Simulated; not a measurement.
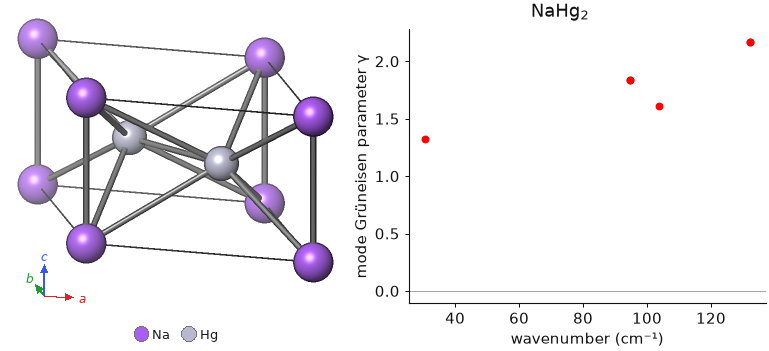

Calculation: mode Grüneisen parameters, minus d ln(frequency) over d ln(volume), from cells at 0.98 and 1.02 times the rest volume with shape and atoms relaxed, modes matched by rank; plane waves with PAW datasets, Γ-centred k mesh. Level: PBEsol, no spin polarisation.

- wave cutoff: 420 eV
- k mesh: 12×12×14
- occupations: Fermi–Dirac
- smearing width: 0.15 eV
- phonon method: linear response
- q mesh: 1×1×1

The given structure:
```xyz
3
Lattice="5.0460 0.0000 0.0000 -2.5230 4.3700 0.0000 0.0000 0.0000 3.1757" Properties=species:S:1:pos:R:3 pbc="T T T"
Na    0.0000    0.0000    0.0000
Hg    0.0000    2.9133    1.5878
Hg    2.5230    1.4567    1.5878
```

Caption: Mode Grüneisen parameters against frequency for NaHg₂, space group P6/mmm (No. 191). The cell is drawn beside the plot.

They run from 1.32 to 2.17; none is negative, so every mode shown stiffens under compression.

Caveats: metal sensitive to the k mesh.

Wall-clock times: PBEsol cell relaxation (3 atoms), 61 s; PBEsol fixed-volume relaxation (2 runs, 3 atoms), 61 to 65 s each; PBEsol phonon run (3 runs), 5.1 to 5.4 min each. They ran on one thread of Arm Neoverse V1. This isn't a like-for-like benchmark. The hosts were shared, so the times are rough. The program was a development build.
